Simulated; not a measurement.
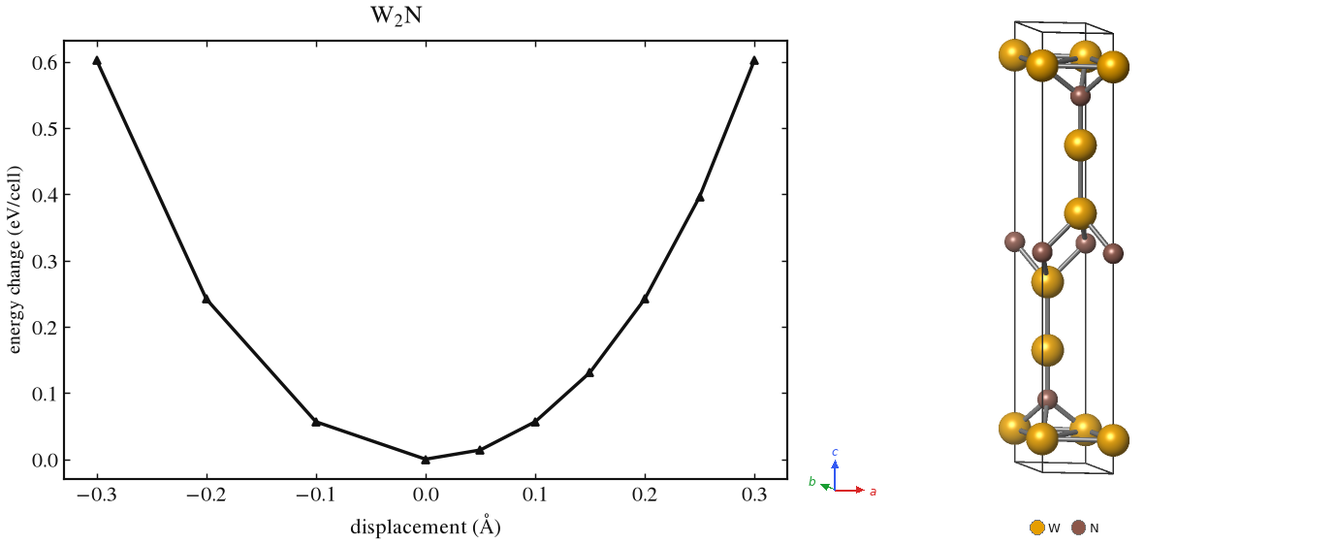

The picture above shows the energy change against displacement for W₂N, space group P-3m1 (No. 164). The cell is drawn beside the plot.

Starting cell:
```
CELL_PARAMETERS angstrom
2.80246 0.00000 0.00000
-1.40123 2.42701 0.00000
0.00000 0.00000 17.45168
ATOMIC_POSITIONS crystal
W 0.00000 0.00000 0.07593
W 0.00000 0.00000 0.92407
W 0.33333 0.66667 0.26252
W 0.66667 0.33333 0.73748
W 0.33333 0.66667 0.41761
W 0.66667 0.33333 0.58239
N 0.00000 0.00000 0.50000
N 0.33333 0.66667 0.15068
N 0.66667 0.33333 0.84932
```

Computed with an electronic-structure code: one atom of a crystal moved along a line, all else fixed, by plane-wave density functional theory with PAW datasets, free energies less that of the undisturbed cell; scalar-relativistic. Level: PBEsol, no spin polarisation.

```json
{"setting": "wave cutoff", "value": "420 eV"}
{"setting": "k mesh", "value": "18×18×4"}
{"setting": "occupations", "value": "Gaussian"}
{"setting": "smearing width", "value": "0.15 eV"}
{"setting": "k shift", "value": "(0, 0, 0) (mesh steps)"}
{"setting": "start", "value": "relaxed"}
{"setting": "moved atom", "value": "7"}
{"setting": "direction", "value": "(-0.6473, -0.3737, -0.6643) (Cartesian unit vector)"}
```

The points at displacement −0.2, 0.1 and 0.3 follow from computed ones by symmetry.

Q: Is the starting structure at a minimum along this coordinate?

A: Yes: the energy rises on both sides of the starting structure, which is therefore a minimum along this path.

Q: What does the calculation give for the harmonic force constant k (E = k x²/2 near the start)?

A: 11 eV/Å².

Note: no spin polarisation, a magnetic state may lie lower.

Time and hardware: 7 of the runs behind this (PBEsol single point; inputs of 9 atoms) took 34 to 86 s of wall time each (median 60 s), on 2 threads of Intel Xeon 6975P-C (Granite Rapids) or Intel Xeon Platinum 8375C (Ice Lake). Launch command: `dft run input.yaml --threads 2 --pin off --max-ram 5120MiB --backend cpu --events-out ev --progress --plain --runs-dir out`. The hosts were shared, and the program was a development build.
